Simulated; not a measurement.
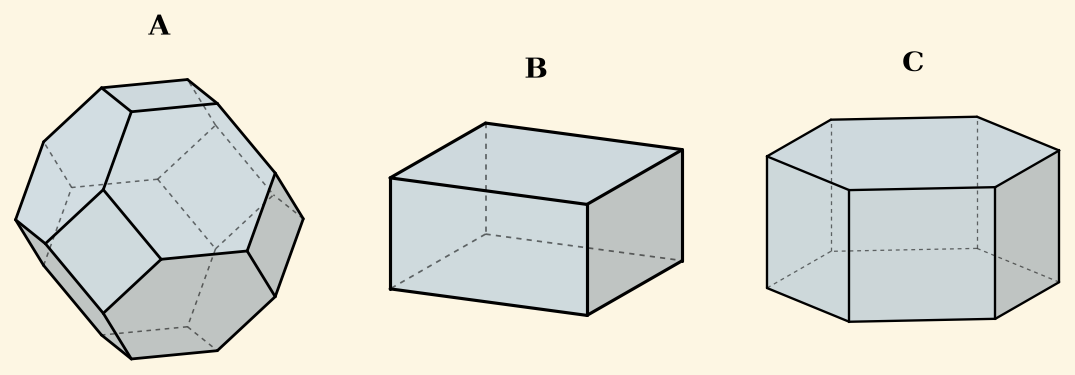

First Brillouin zones computed for the structures below (computed or model cells, partly hypothetical), each scaled to its frame and seen from the same direction (third Cartesian axis up).

Q: Match each zone to its crystal.
1. AlN, P6₃mc, No. 186, a = 3.13 Å, b = 3.13 Å, c = 5.02 Å, α = 90.00°, β = 90.00°, γ = 120.00°
2. Pt, No. 225, Fm-3m, a = 3.94 Å, b = 3.94 Å, c = 3.94 Å, α = 90.00°, β = 90.00°, γ = 90.00°
3. BiClO, No. 129, P4/nmm, origin choice 1, a = 3.91 Å, b = 3.91 Å, c = 7.39 Å, α = 90.00°, β = 90.00°, γ = 90.00°

A: A is 2 (face-centred cubic, a truncated octahedron); B is 3 (primitive tetragonal, a parallelepiped); C is 1 (primitive hexagonal, a hexagonal prism).

Cost: 3 timed runs behind this needed 4.9 to 85 s of wall time each, on 1 to 4 threads of various Arm Neoverse processors. The hosts were shared with other jobs. The program was a development build.
